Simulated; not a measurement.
System: TePt, space group R-3m (No. 166).

Structure:
```xyz
4
Lattice="1.9816 1.1441 6.6610 -1.9816 1.1441 6.6610 0.0000 -2.2881 6.6610" Properties=species:S:1:pos:R:3 pbc="T T T"
Te    0.0000    0.0000   11.9499
Te    0.0000    0.0000    8.0332
Pt    0.0000    0.0000   17.3920
Pt    0.0000    0.0000    2.5911
```

Method: volume and cell lengths of one structure relaxed by several density functionals; plane waves with PAW datasets, Γ-centred k mesh. All runs: no spin polarisation.

- occupations: Gaussian
- smearing width: 0.1 eV

The space group named is that of the starting cell.

Describe the result: the volume by functional. The cases: PBE; LDA; PBE+D3(BJ).

LDA gives 22.00 Å³/atom, PBE+D3(BJ) 22.36 Å³/atom and PBE 23.92 Å³/atom.

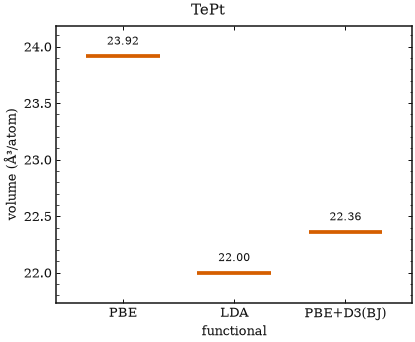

Cost: 3 of the runs behind this (inputs of 4 atoms) took 37 s to 4.9 min of wall time each, on 1 to 4 threads of Intel Xeon 6975P-C (Granite Rapids), where recorded. Some hosts were shared, so the times are rough. The program was a development build.
